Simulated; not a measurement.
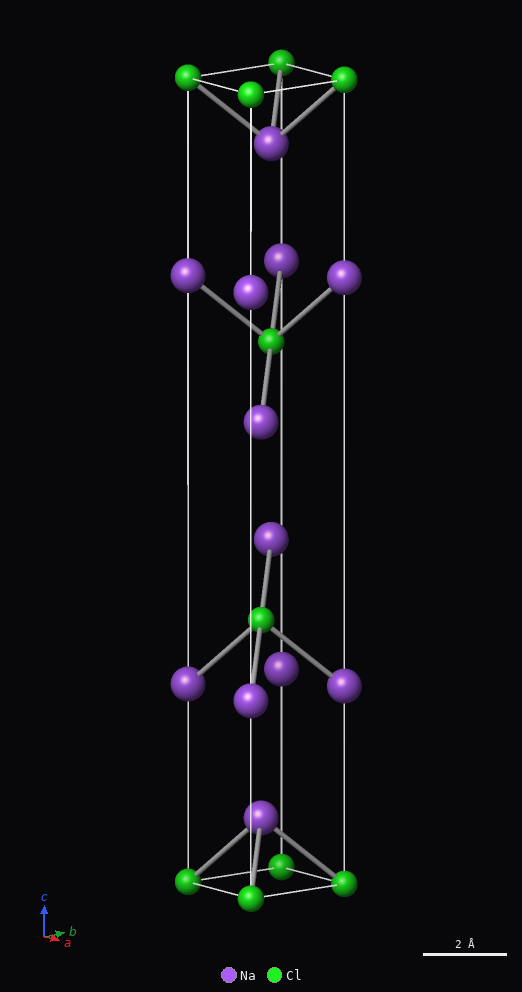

Ball-and-stick representation of a periodic structure, projected slightly off an axis. The conventional unit cell is drawn as a box. Cell: a = 3.82 Å, b = 3.82 Å, c = 19.68 Å, α = 90.00°, β = 90.00°, γ = 120.00°.

The cell started as a structure listed in the Materials Project. Earlier steps of the study may have refined or changed the cell and positions. An electronic-structure calculation with the program was run on it.

**Give a description of the structure.**

The material is Na$_{2}$Cl. The atoms follow space group R-3m (No. 166); the Bravais lattice is rhombohedral (trigonal R). Counting shared atoms by their share gives 6 Na, 3 Cl, or 9 atoms. About every Na there are three Cl in a trigonal pyramidal arrangement at about 2.8 Å. Each Cl has six Na in an octahedral arrangement at about 2.8 Å. The contacts within bonding distance build Na2Cl layers parallel to (001).

Results below were computed with DFT r2SCAN, scalar-relativistic, plane waves, PAW; the settings were a kinetic-energy cutoff of 500 eV, k-points about 0.16 Å⁻¹ apart, Gaussian smearing of 0.1 eV, no spin polarisation.

**Is it conducting or gapped at this level?**

No gap: in this calculation bands cross the Fermi level.

**What net charge does each kind of atom have (Bader)?**

Na +0.48 e; Cl -0.96 e.

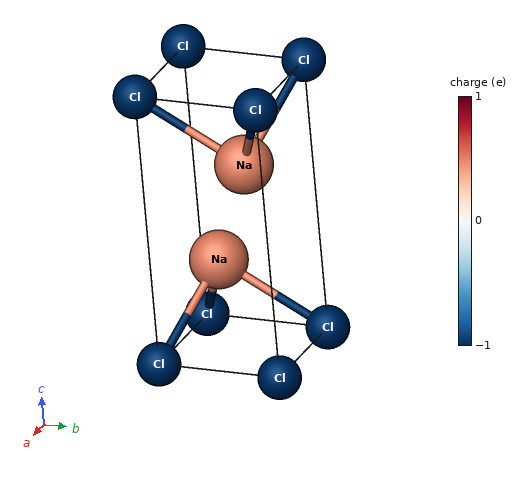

The atoms coloured by those charges. The run's cell of 3 atoms is drawn in a reduced setting, so axes and origin can differ from the first picture.

**Has the structure come to rest?**

No. The largest force is 0.11 eV/Å, on Na. The pressure is 0.5 GPa, so the cell would expand.

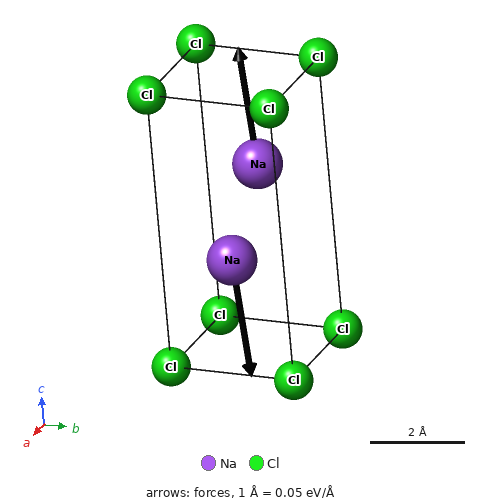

The forces as arrows. The run's cell of 3 atoms is drawn in a reduced setting, so axes and origin can differ from the first picture.

Cost: the r2SCAN single point behind this (3 atoms in its input) needed 3.2 min of wall time on one thread of Arm Neoverse N1. Command: `dft run input.yaml --threads 1 --pin off --max-ram 2560MiB --backend cpu --events-out ev --progress --plain --runs-dir out`. The host was shared, and the program was a development build.
